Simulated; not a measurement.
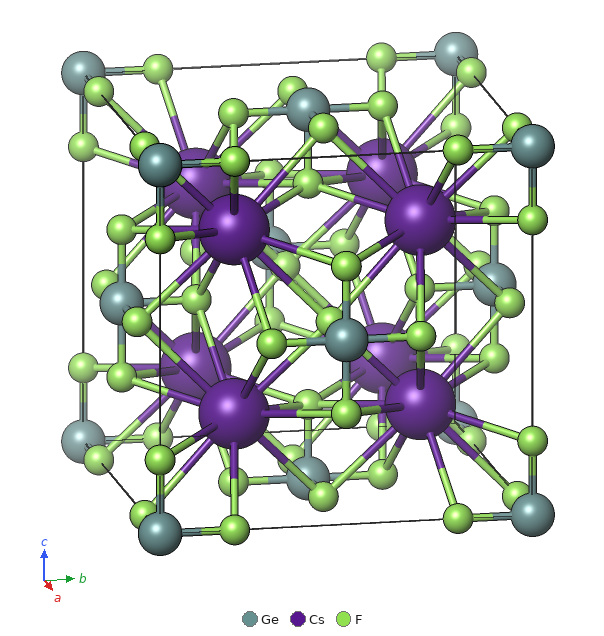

The crystal in a ball-and-stick representation, seen slightly off an axis. The lines enclose the conventional unit cell; boundary atoms appear with their images. Cell: a = 9.08 Å, b = 9.08 Å, c = 9.08 Å, α = 90.00°, β = 90.00°, γ = 90.00°.

Where the cell comes from: a structure as deposited in the Crystallography Open Database, scaled to 103.1 % of the listed volume. No relaxation was applied. It went into a calculation with the program.

Q: Caption:

A: The material is Cs2GeF6. Space group: Fm-3m (No. 225). Lattice: face-centred cubic. The cell has 36 atoms, namely 8 Cs, 4 Ge, 24 F. Ge bonds to six F in an octahedral arrangement at about 1.8 Å. About every Cs there are twelve F at about 3.2 Å. Around each F lie four Cs and one Ge in a distorted square pyramidal arrangement (about 3.2 Å to Cs, 1.8 Å to Ge). With all bonds counted the structure is a three-dimensional framework. Leaving out the bonds to Cs, what remains is separate GeF6 groups.

All computed values are from DFT, PAW plane waves, PBE. Settings: E_cut = 420 eV, k-points about 0.24 Å⁻¹ apart, Fermi-Dirac smearing of 0.1 eV, no spin polarisation.

Q: What does the calculation say: metal or gapped?

A: An insulator at this level, with a gap of 6.33 eV on the k-mesh.

Q: What are the atomic charges by Bader's partition?

A: Cs +0.93 e; Ge +2.66 e; F -0.75 e.

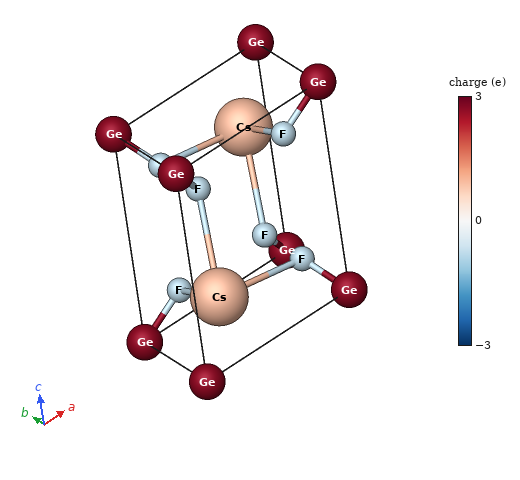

The atoms coloured by those charges. The run's cell of 9 atoms is drawn, so axes and origin can differ from the first picture.

Q: Does the calculation find this structure at rest?

A: No. The largest force is 0.43 eV/Å, on F. The pressure is 1.9 GPa, so the cell would expand.

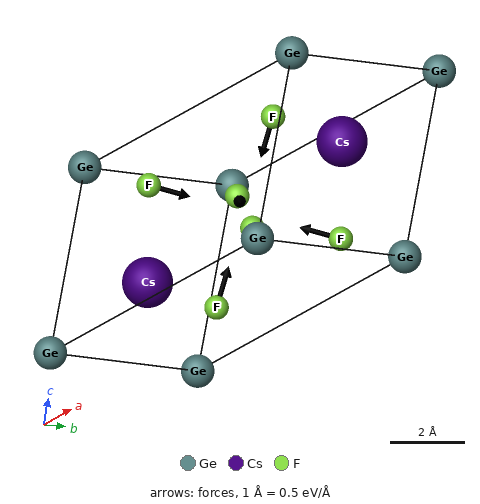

The forces as arrows. The run's cell of 9 atoms is drawn, so axes and origin can differ from the first picture.

Time and hardware: the run behind this (9 atoms in its input) took 54 s (wall time) on one thread (processor not recorded). The program was a development build.
